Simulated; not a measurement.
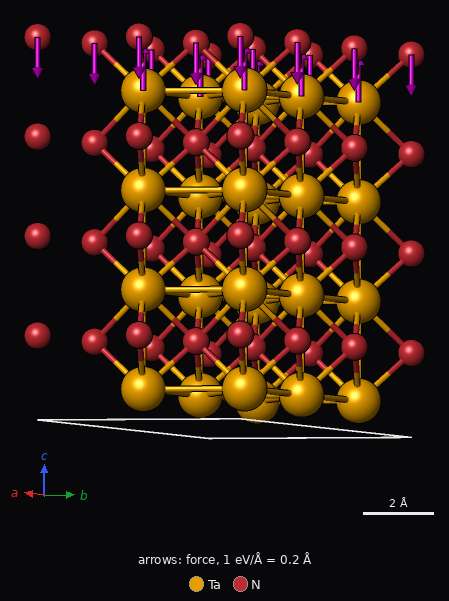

Starting geometry of a slab of composition TaN (cut from the P-6m2 phase) with the computed forces as purple arrows. The picture is a ball-and-stick view of the 3 × 2 repeat of the cell, outlined in the plane, without the vacuum, seen from a free direction.

Case: (0 0 1) slab, atoms relaxed. The slab is the (0 0 1) face of TaN.

The calculation used an electronic-structure code, DFT PBEsol, scalar-relativistic, plane waves, PAW. Set-up: plane-wave cutoff 420 eV; k-point mesh 12 × 12 × 1; occupations gaussian; smearing width 0.1 eV; no spin polarisation; dipole correction; atoms relaxed in a fixed cell; force threshold 0.02 eV/Å; at most 60 steps.

**What follows when this structure is relaxed?**

It isn't relaxed: the largest force vector, on a Ta atom, is 7.14 eV/Å. The atoms end up moving mostly along the starting forces (cosine between the two patterns 0.86). The energy falls by 1.452 eV per cell of the calculation in 4 accepted moves (5 points after the start). The largest force component goes from 7.1 to 0.0085 eV/Å. 1 step only repeated the SCF at the same geometry. The atom that moves furthest relative to the layer's centre is an N atom (0.28 Å along the normal (−c)). Largest moves by element: N 0.28 Å, Ta 0.11 Å. The cell stays as it was. Among the contacts that change: N–Ta 2.216 → 1.987 Å, N–Ta 2.216 → 2.302 Å, Ta–Ta 2.871 → 2.946 Å, N–Ta 2.216 → 2.181 Å. Among the angles between lasting bonds that change: Ta–N–Ta 82.6° → 94.8°, Ta–N–Ta 82.6° → 78.9°.

Cost: the PBEsol relaxation behind this (8 atoms in its input) took 2.2 min on one thread (processor not recorded). Launch command: `dft run input.yaml --threads 1 --pin off --max-ram 3072MiB --backend cpu --events-out ev --progress --plain --runs-dir out`. The program was a development build.
